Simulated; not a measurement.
A series of calculations on AlRu

### Relaxation

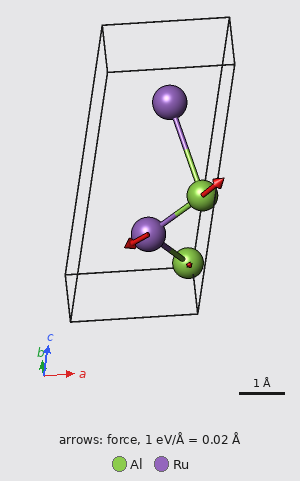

Starting geometry of a crystal of AlRu (set up in P1) with the computed forces as red arrows. A ball-and-stick model of the cell of the calculation, reduced to other axes, seen from a free direction. Lengths and directions refer to the drawn axes.

Case: all atoms moved at random, sigma 0.4 Å for each component, cell strained at random, sigma 0.06; relaxed back.

All numbers below come from an electronic-structure code, DFT LDA, scalar-relativistic, plane waves, PAW.

Input
```yaml
crystal:
  lattice:
    - [2.9162282909, 0.2329730961, 0.1071632212]
    - [0.2329730961, 2.8762629416, 0.205849938]
    - [0.2143264425, 0.411699876, 5.8287987384]
  atoms:
    - { symbol: Al, position: [-0.1505913465, 0.0876345872, 0.5510249358] }
    - { symbol: Al, position: [0.0572276126, 0.0449925094, -0.0273313548] }
    - { symbol: Ru, position: [0.4200654941, 0.4145012864, 0.2483437543] }
    - { symbol: Ru, position: [0.6732982398, 0.452871617, 0.7279626647] }
basis:
  ecutwfc: 420
kpoints:
  mp_grid: { grid: [12, 12, 6] }
hamiltonian:
  xc: lda
scf:
  occupations: { method: gaussian, width: 0.15 }
output:
  forces: true
  stress: true
  eigenvalues: true
relax:
  adjacent_minimum: "off"
  f_tol: 0.01
  max_steps: 80
  cell: { stress_tol: 0.1 }
```

Launched with:
```bash
dft run input.yaml --threads 1 --pin off --max-ram 2560MiB --backend cpu --events-out ev --progress --plain --runs-dir out
```

**What follows when this structure is relaxed?**

It isn't relaxed: the largest force vector, on Ru atoms, is 35.97 eV/Å. The final displacements follow the starting forces only in part (cosine between the two patterns 0.71). The atom that moves furthest relative to the cell is Al1 (0.60 Å along [2 −3 1]). Largest moves by element: Al 0.60 Å, Ru 0.55 Å. The drawn cell changes as follows: a 2.893 → 2.953 Å (+2.1 %), b 2.927 → 2.953 Å (+0.9 %), c 5.847 → 5.907 Å (+1.0 %), α 85.5° → 90.0°, β 81.7° → 90.0°, γ 80.7° → 90.0°; the volume changes by +6.7 %. Near-neighbour distances that change, for instance: Al1–Ru4 1.583 → 2.558 Å, Al1–Ru3 3.262 → 2.558 Å, Al2–Ru4 2.010 → 2.557 Å, Al1–Ru4 (another image) 3.088 → 2.558 Å. New near contacts form: Al1–Ru3 (3.26 → 2.56 Å), Al1–Ru4 (3.09 → 2.56 Å). Bond angles that change, for instance: Ru3–Al1–Ru4 142.4° → 180.0°, Al1–Ru4–Al2 146.6° → 180.0°, Ru4–Al1–Ru4 102.9° → 70.5°. The space group (tolerance 0.01 Å) goes from P1 (No. 1) to Pm-3m (No. 221). The energy falls by 3163 meV per atom in 7 accepted moves (9 points after the start). Largest force component: 26 eV/Å at the start, 0.00089 eV/Å at the end. Pressure: 94.67 GPa at the start and 0.02 GPa at the end. At 2 points the geometry stayed and the basis and grid were re-selected for the new cell (energy shift of 3.3 meV per atom at most each time).

### Relaxation

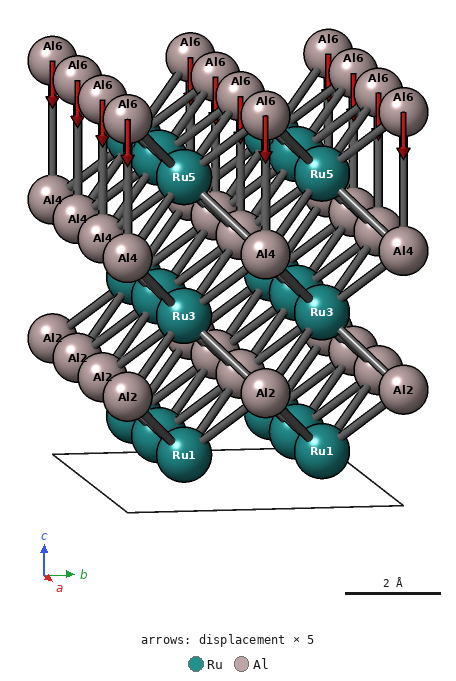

This is a constrained relaxation of a slab of composition AlRu (cut from the Pm-3m phase). The starting structure is drawn; red arrows show the displacements, 5 times their true length.

The picture is a ball-and-stick view of the 3 × 2 repeat of the cell, outlined in the plane, without the vacuum, seen slightly off an axis.

Case: clean slab, lower half held. The slab is the (1 0 0) face of AlRu. 3 atoms are held fixed.

Theory: DFT PBEsol, scalar-relativistic, plane waves, PAW. Settings: plane-wave cutoff 420 eV; k-point mesh 10 × 10 × 1; occupations gaussian; smearing width 0.1 eV; no spin polarisation; dipole correction; atoms relaxed in a fixed cell; force threshold 0.03 eV/Å; at most 70 steps.

**Which element moves most?**

Aluminium: up to 0.21 Å, against 0.02 Å for ruthenium.

**What did the optimiser do to the structure, and how much energy did it gain?**

Over 3 accepted moves (4 points after the start) the energy falls by 0.183 eV per cell of the calculation. Largest force component left free by the constraints: 1.4 eV/Å at the start, 0.014 eV/Å at the end. 1 step only repeated the SCF at the same geometry. Al6 moves most: 0.21 Å along the normal (−c). By element the largest moves are Al 0.21 Å, Ru 0.02 Å. The cell doesn't change. Near-neighbour distances that change, for instance: Al4–Al6 2.976 → 2.788 Å, Ru5–Al6 2.578 → 2.451 Å, Al4–Ru5 2.578 → 2.603 Å, Ru3–Al4 2.578 → 2.566 Å. Bond angles that change, for instance: Ru5–Al6–Ru5 109.5° → 118.4°, Ru5–Al6–Ru5 70.5° → 74.8°.

### Scan

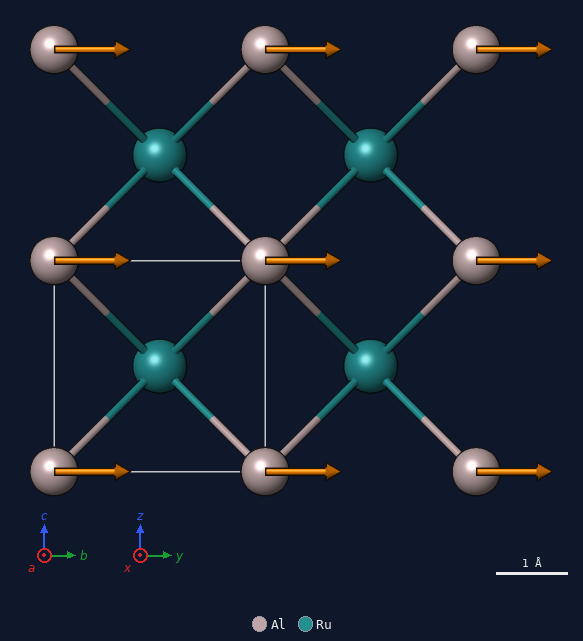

A crystal of AlRu (Pm-3m): the whole Al sublattice is shifted rigidly, along Cartesian [0 1 0], all else fixed. The picture shows the reference cell. The orange arrows give the direction of positive displacement. A ball-and-stick model of the cell of the calculation, repeated 2 × 2 × 2 with one cell outlined, seen along the a axis.

Method: DFT LDA, scalar-relativistic, plane waves, PAW. Set-up: plane-wave cutoff 420 eV; k-point mesh 16 × 16 × 16; occupations gaussian; smearing width 0.15 eV; no spin polarisation. Energies (free energies at the smearing named) are counted from the cell as listed in its source, which wasn't relaxed.

Input file:
```yaml
crystal:
  lattice:
    - [2.9916, 0.0, 0.0]
    - [0.0, 2.9916, 0.0]
    - [0.0, 0.0, 2.9916]
  atoms:
    - { symbol: Al, position: [0.0, 0.0, 0.0] }
    - { symbol: Ru, position: [0.5, 0.5, 0.5] }
basis:
  ecutwfc: 420
kpoints:
  mp_grid: { grid: [16, 16, 16] }
hamiltonian:
  xc: lda
scf:
  occupations: { method: gaussian, width: 0.15 }
output:
  forces: true
  stress: true
  eigenvalues: true
  write_density: true
  write_potential: true
  elf: true
  volumetric_format: npy
```

Command:
```bash
dft run input.yaml --threads 1 --pin off --max-ram 2560MiB --backend cpu --events-out ev --progress --plain --runs-dir out
```

**Predict the energy profile (the displacement: −0.1000, −0.0750, −0.0500, −0.0250, 0.0000, 0.0125, 0.0250, 0.0375, 0.0500, 0.0625, 0.0750, 0.0875, 0.1000 Å).**

| displacement (Å) | ΔE (meV/cell) |
| --- | --- |
| −0.1000 | 35.4 |
| −0.0750 | 19.9 |
| −0.0500 | 8.8 |
| −0.0250 | 2.2 |
| 0.0000 | 0.0 |
| 0.0125 | 0.6 |
| 0.0250 | 2.2 |
| 0.0375 | 5.0 |
| 0.0500 | 8.8 |
| 0.0625 | 13.8 |
| 0.0750 | 19.9 |
| 0.0875 | 27.1 |
| 0.1000 | 35.4 |

Points that are alike by symmetry were computed once.

Of the computed points the lowest is at the displacement 0.00 Å, 0.0 meV/cell. A fit over the points gives a curvature at zero of about 7.1 eV/Å² per cell. The well is symmetric. At the highest point the shortest interatomic distance is 2.53 Å, against 2.59 Å in the reference. The distortion takes the space group from Pm-3m to P4mm.

As a plot (hollow markers are points alike by symmetry):

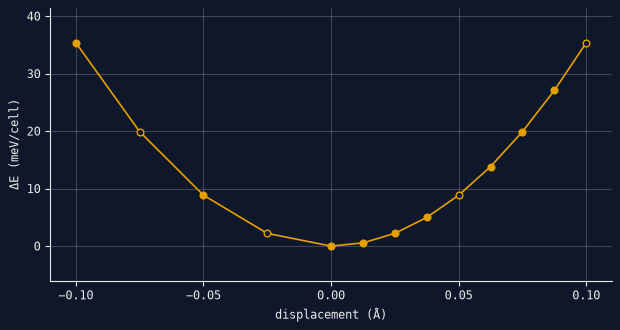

Wall times, where recorded: LDA single point (9 runs, 2 atoms), 7.5 to 32 s each on one thread of Intel Xeon at 2.5 GHz (Skylake/Cascade Lake); PBEsol relaxation (6 atoms), 3.7 min on one thread of Intel Xeon at 2.5 GHz (Skylake/Cascade Lake); LDA cell relaxation (4 atoms), 6.7 min on one thread of Intel Xeon Platinum 8259CL (Skylake/Cascade Lake). The times give a sense of scale, and aren't a controlled comparison. The hosts were shared, and the program was a development build.
